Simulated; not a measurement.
# Band-structure calculation of Bi2Pd (part 2 of 2)

Continued. System: Bi2Pd (C2/m, 6 atoms in the cell). Method: DFT PBEsol, spin-orbit coupling, plane waves, PAW; cutoff 420 eV, 10×10×6 k-mesh, Gaussian smearing of 0.1 eV. The structure derives from an entry of the Crystallography Open Database.

### Output, continued
```
  k-point 1: bands = ["-70.8740", "-70.8740", "-70.8612", "-70.8612", "-39.7772", "-39.7772", "-39.7406", "-39.7406", "-35.3296", "-35.3296", "-35.2640", "-35.2640", "-35.2565", "-35.2565", "-35.2391", "-35.2391", "-10.6446", "-10.6446", "-10.6248", "-10.6248", "-10.6228", "-10.6228", "-10.6203", "-10.6203", "-10.5653", "-10.5653", "-10.5426", "-10.5426", "-10.5263", "-10.5263", "-10.5245", "-10.5245", "-7.6822", "-7.6822", "-7.6666", "-7.6666", "-7.6448", "-7.6448", "-7.6365", "-7.6365", "-7.6302", "-7.6302", "-7.6188", "-7.6188", "-7.5985", "-7.5985", "-7.5714", "-7.5714", "-7.5438", "-7.5438", "-7.5332", "-7.5332", "-7.5165", "-7.5165", "-7.5077", "-7.5077", "0.7196", "0.7196", "3.0036", "3.0036", "3.4492", "3.4492", "3.7890", "3.7890", "8.0622", "8.0622", "8.4735", "8.4735", "9.1409", "9.1409", "9.5335", "9.5335", "9.6488", "9.6488", "9.7922", "9.7922", "10.2585", "10.2585", "10.8510", "10.8510", "11.0371", "11.0371", "11.2467", "11.2467", "11.3141", "11.3141", "11.4241", "11.4241", "11.6743", "11.6743", "12.6603", "12.6603", "13.3092", "13.3092", "13.9603", "13.9603", "14.5734", "14.5734", "14.9121", "14.9121", "15.4842", "15.4842", "16.3974", "16.3974", "16.8022", "16.8022", "17.4704", "17.4704", "17.9884", "17.9884", "18.6015", "18.6015", "19.1218", "19.1218", "20.3656", "20.3656"]
  k-point 2: bands = ["-70.8740", "-70.8740", "-70.8612", "-70.8612", "-39.7772", "-39.7772", "-39.7406", "-39.7406", "-35.3295", "-35.3295", "-35.2639", "-35.2639", "-35.2565", "-35.2565", "-35.2392", "-35.2392", "-10.6437", "-10.6437", "-10.6247", "-10.6247", "-10.6234", "-10.6234", "-10.6189", "-10.6189", "-10.5626", "-10.5626", "-10.5492", "-10.5492", "-10.5250", "-10.5250", "-10.5233", "-10.5233", "-7.6793", "-7.6793", "-7.6652", "-7.6652", "-7.6440", "-7.6440", "-7.6386", "-7.6386", "-7.6315", "-7.6315", "-7.6180", "-7.6180", "-7.5951", "-7.5951", "-7.5796", "-7.5796", "-7.5413", "-7.5413", "-7.5326", "-7.5326", "-7.5166", "-7.5166", "-7.5064", "-7.5064", "1.0913", "1.0913", "2.3737", "2.3737", "3.3346", "3.3346", "4.0336", "4.0336", "7.8242", "7.8242", "8.3738", "8.3738", "9.0818", "9.0818", "9.3888", "9.3888", "9.6928", "9.6928", "10.1787", "10.1787", "10.4429", "10.4429", "10.7833", "10.7833", "10.9039", "10.9039", "11.1051", "11.1051", "11.3683", "11.3683", "11.5194", "11.5194", "12.0473", "12.0473", "13.2573", "13.2573", "13.4455", "13.4455", "14.1853", "14.1853", "14.5132", "14.5132", "14.9270", "14.9270", "15.4634", "15.4634", "15.8374", "15.8374", "16.1912", "16.1912", "16.9581", "16.9581", "17.5974", "17.5974", "19.0934", "19.0934", "19.7238", "19.7238", "20.3312", "20.3312"]
  k-point 171: bands = ["-70.8740", "-70.8740", "-70.8612", "-70.8612", "-39.7772", "-39.7772", "-39.7407", "-39.7407", "-35.3295", "-35.3295", "-35.2639", "-35.2639", "-35.2566", "-35.2566", "-35.2393", "-35.2393", "-10.6439", "-10.6439", "-10.6219", "-10.6219", "-10.6219", "-10.6219", "-10.6183", "-10.6183", "-10.5601", "-10.5601", "-10.5544", "-10.5544", "-10.5256", "-10.5256", "-10.5251", "-10.5251", "-7.6801", "-7.6801", "-7.6682", "-7.6682", "-7.6444", "-7.6444", "-7.6358", "-7.6358", "-7.6293", "-7.6293", "-7.6163", "-7.6163", "-7.5950", "-7.5950", "-7.5782", "-7.5782", "-7.5390", "-7.5390", "-7.5323", "-7.5323", "-7.5162", "-7.5162", "-7.5103", "-7.5103", "1.8264", "1.8264", "2.4571", "2.4571", "2.6543", "2.6543", "3.0479", "3.0479", "8.6449", "8.6449", "9.0894", "9.0894", "9.3815", "9.3815", "9.6774", "9.6774", "9.8497", "9.8497", "10.1814", "10.1814", "10.3854", "10.3854", "10.4207", "10.4207", "10.8781", "10.8781", "11.0007", "11.0007", "11.3658", "11.3658", "11.7056", "11.7056", "12.2606", "12.2606", "12.2717", "12.2717", "12.8416", "12.8416", "13.9813", "13.9813", "14.2218", "14.2218", "15.3618", "15.3618", "16.0100", "16.0100", "16.2551", "16.2551", "17.1762", "17.1762", "17.3958", "17.3958", "18.4180", "18.4180", "18.6752", "18.6752", "19.3269", "19.3269", "19.4343", "19.4343"]
--- Löwdin populations: 6 sites ---
  site symbol       q [e]
     0     Bi     15.1826
     1     Bi     15.1826
     2     Bi     15.2123
     3     Bi     15.2123
     4     Pd     17.3484
     5     Pd     17.3484
  spilling = 0.005349 (of n_electrons = 96.000000)
```

### File populations.tsv
```
# site	symbol	l	j	q
# orbitals = lowdin
# n_electrons = 96.000000
# spilling = 0.005349
0	Bi	0_6S	0.5	1.929282
0	Bi	1_6P	0.5	1.356845
0	Bi	1_6P	1.5	1.898329
0	Bi	2_5D	1.5	3.999387
0	Bi	2_5D	2.5	5.998761
1	Bi	0_6S	0.5	1.929282
1	Bi	1_6P	0.5	1.356845
1	Bi	1_6P	1.5	1.898329
1	Bi	2_5D	1.5	3.999387
1	Bi	2_5D	2.5	5.998761
2	Bi	0_6S	0.5	1.922596
2	Bi	1_6P	0.5	1.383292
2	Bi	1_6P	1.5	1.908633
2	Bi	2_5D	1.5	3.999256
2	Bi	2_5D	2.5	5.998491
3	Bi	0_6S	0.5	1.922596
3	Bi	1_6P	0.5	1.383292
3	Bi	1_6P	1.5	1.908633
3	Bi	2_5D	1.5	3.999256
3	Bi	2_5D	2.5	5.998491
4	Pd	0_4S	0.5	1.995769
4	Pd	1_4P	0.5	1.998597
4	Pd	1_4P	1.5	3.996416
4	Pd	2_4D	1.5	3.760640
4	Pd	2_4D	2.5	5.596930
5	Pd	0_4S	0.5	1.995769
5	Pd	1_4P	0.5	1.998597
5	Pd	1_4P	1.5	3.996416
5	Pd	2_4D	1.5	3.760640
5	Pd	2_4D	2.5	5.596930
```

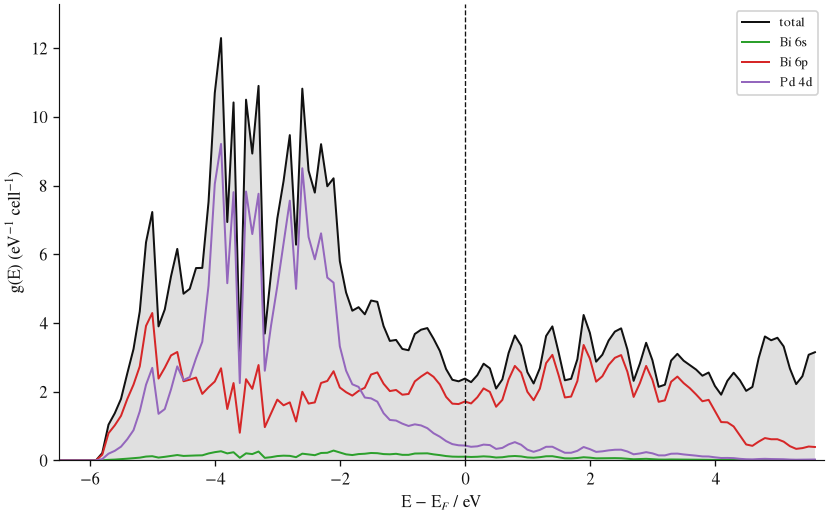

Fig. 1: Density of states (projected on Löwdin-orthogonalised atomic shells), with energies from the Fermi level. There are states at the Fermi level: a metal at this level of theory.

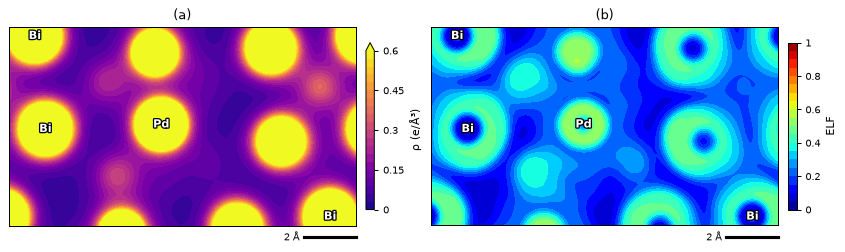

Fig. 2: (a) valence charge density (pseudo); (b) ELF on the (011) plane of the conventional cell. Atoms in the plane: Bi and Pd. Away from the nuclei the density in this plane falls to 0.04 e/Å³ at its lowest. The strong features right at Bi and Pd lie inside the PAW spheres (semicore, d or f shells) and say nothing about bonding. The fields are those of the smooth PAW valence density.

The run was set up as follows.

### Input
```yaml
crystal:
  lattice:
    - [6.3388466676, -2.1258501162, -0.0303257963]
    - [6.3388466676, 2.1258501162, -0.0303257963]
    - [-1.2541392647, 0.0, 5.5316015031]
  atoms:
    - { symbol: Bi, position: [0.1576049181, 0.1576049181, 0.3167092472] }
    - { symbol: Bi, position: [0.8423950819, 0.8423950819, 0.6832907528] }
    - { symbol: Bi, position: [0.5726120055, 0.5726120055, 0.7926294651] }
    - { symbol: Bi, position: [0.4273879945, 0.4273879945, 0.2073705349] }
    - { symbol: Pd, position: [0.2236853754, 0.2236853754, 0.8325506608] }
    - { symbol: Pd, position: [0.7763146246, 0.7763146246, 0.1674493392] }
basis:
  ecutwfc: 420
kpoints:
  mp_grid: { grid: [10, 10, 6] }
  band_path:
    path:
      - [[0.0, 0.0, 0.0], [-0.27962762, 0.27962762, 0.0]]
      - [[-0.72037238, -0.27962762, 0.0], [-0.5, -0.5, 0.0], [0.0, 0.0, 0.0], [-0.5, -0.5, 0.5], [-0.73532374, -0.26467626, 0.5]]
      - [[-0.26467626, 0.26467626, 0.5], [0.0, 0.0, 0.5], [0.0, 0.0, 0.0]]
      - [[-0.5, 0.0, 0.5], [0.0, 0.0, 0.0], [-0.5, 0.0, 0.0]]
    npoints: 10
hamiltonian:
  xc: pbesol
scf:
  occupations: { method: gaussian, width: 0.1 }
output:
  forces: true
  stress: true
  eigenvalues: true
  populations: true
  dos: { projected: true, de: 0.02 }
  bader: false
  write_density: true
  write_potential: true
  elf: true
  volumetric_format: npy
magnetization:
  noncollinear: true
  spin_orbit: true
```

Run as:
```bash
dft run input.yaml --threads 4 --pin off --max-ram 10240MiB --backend cpu --events-out ev --progress --plain --runs-dir out
```

### Summary

| quantity | value |
| --- | --- |
| outcome | converged |
| space group (tolerance 0.01 Å) | C2/m (12) |
| electrons treated | 96 |
| free energy | −62950.2949 eV |
| Fermi energy | 13.623 eV |
| gap on the k-point mesh | none (metallic) |
| net moment of the cell | 0.00 μB |
| integrated absolute moment | 0.00 μB |
| pressure | 0.76 GPa |
| largest force (length of the vector) | 0.057 eV/Å |
| hardware | 4 threads of Intel Xeon (Granite Rapids), 32 GiB of memory available, shared host |
| wall time | 2.5 min (CPU time 9.8 min) |
| peak memory | 4 GiB |
